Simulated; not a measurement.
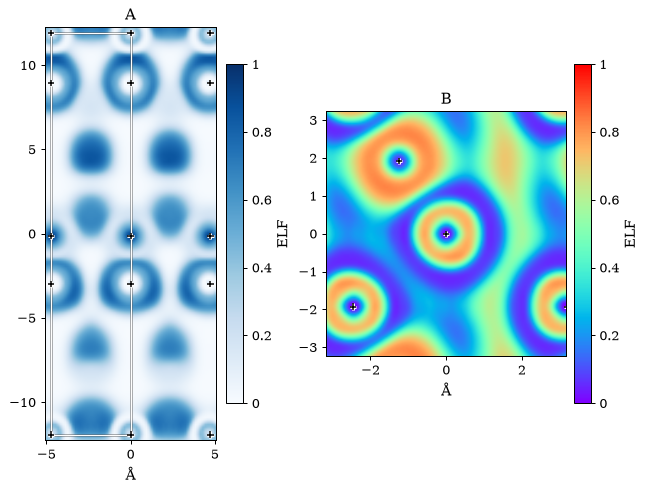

The ELF of 2 systems, each on a plane through atoms (crosses mark nuclei in the plane).

Level of theory: DFT PBE, scalar-relativistic, plane waves, PAW.

System 1: MgCdTe2, the (010) plane of the conventional cell. Space group R3m; a structure from a database of computed crystals, not necessarily the ambient phase; changed on purpose from its base cell (strained and moved within a subgroup); not relaxed (largest force 0.5 eV/Å); computed pressure about −2 GPa in this cell.

```
Mg Cd Te
1.0
     4.74219    0.00000    0.00000
    -2.37110    4.10686    0.00000
     0.00000    0.00000   23.83520
Mg Cd Te
3 3 6
Direct
  0.33333 0.66667 0.16775
  0.00000 0.00000 0.50108
  0.66667 0.33333 0.83441
  0.66667 0.33333 0.32873
  0.33333 0.66667 0.66206
  0.00000 0.00000 0.99540
  0.66667 0.33333 0.21009
  0.33333 0.66667 0.54342
  0.00000 0.00000 0.87675
  0.33333 0.66667 0.04344
  0.00000 0.00000 0.37677
  0.66667 0.33333 0.71010
```

System 2: Sc2C, the (110) plane of the conventional cell. Space group P1; a structure from a database of computed crystals, not necessarily the ambient phase; changed on purpose from its base cell (one atom moved); not relaxed (largest force 1.0 eV/Å).

Question: Which map belongs to which system?

Answer: Panel A is system 1, MgCdTe2: the plane holds Mg, Cd and Te. Cd–Te (2.83 Å): the ELF peaks at about 0.65 in the valence shell of Te, 1.2 Å from its nucleus, and is about 0.50 at the midpoint. Panel B is system 2, Sc2C: the plane holds Sc and C. Sc–C (2.30 Å): the ELF peaks at about 0.80 in the valence shell of C, 0.7 Å from its nucleus, and is about 0.25 at the midpoint.

Cost: of two timed runs behind this (PBE single point; inputs of 3 to 4 atoms), the shorter took 21 s of wall time and the longer 23 s, on one thread (processor not recorded). Launch command: `dft run input.yaml --threads 1 --pin off --max-ram 1331MiB --backend cpu --events-out ev --progress --plain --runs-dir out`. The program was a development build.
